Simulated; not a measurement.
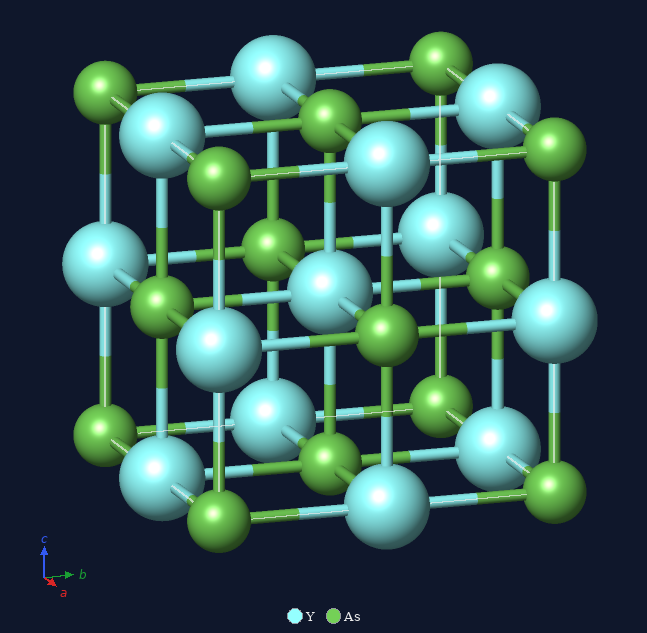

This ball-and-stick model is shown slightly off an axis. The frame is the conventional unit cell; atoms at its boundary are shown with their periodic copies. Cell: a = 5.86 Å, b = 5.86 Å, c = 5.86 Å, α = 90.00°, β = 90.00°, γ = 90.00°.

The geometry is that of a structure as deposited in the Crystallography Open Database, scaled to 102.8 % of the listed volume, without relaxation. A calculation with the program used it as input.

### Caption:

The material is YAs. The symmetry is that of Fm-3m (No. 225), on a face-centred cubic lattice. The prototype is rock salt (NaCl type). Atoms per cell: 8 (4 Y, 4 As). The Y atoms are each bonded to six As in an octahedral arrangement at about 2.9 Å. Each As atom has six Y in an octahedral arrangement at about 2.9 Å around it. The bonds build a three-dimensional framework.

The calculation used an electronic-structure code, DFT, PAW plane waves, HSE06, spin-orbit, with plane-wave cutoff 420 eV, k-points about 0.62 Å⁻¹ apart, Fermi-Dirac smearing of 0.13 eV, no moments seeded, so the run stays non-magnetic, spinor wavefunctions.

### How large a gap does the method give, if there is one?

No gap: in this calculation bands cross the Fermi level.

### How charged are the atoms, by the Bader scheme?

Y +1.84 e; As -1.84 e.

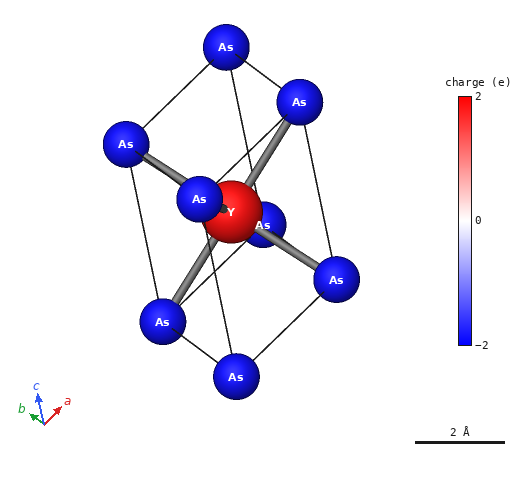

The atoms coloured by those charges. The run's cell of 2 atoms is drawn, so axes and origin can differ from the first picture.

### Is the structure relaxed at this level of theory?

No. All forces vanish to within 0.01 eV/Å. The pressure is -1.5 GPa, so the cell would contract.

The run behind this (2 atoms in its input) took 24 s on 2 threads (processor not recorded). The program was a development build.
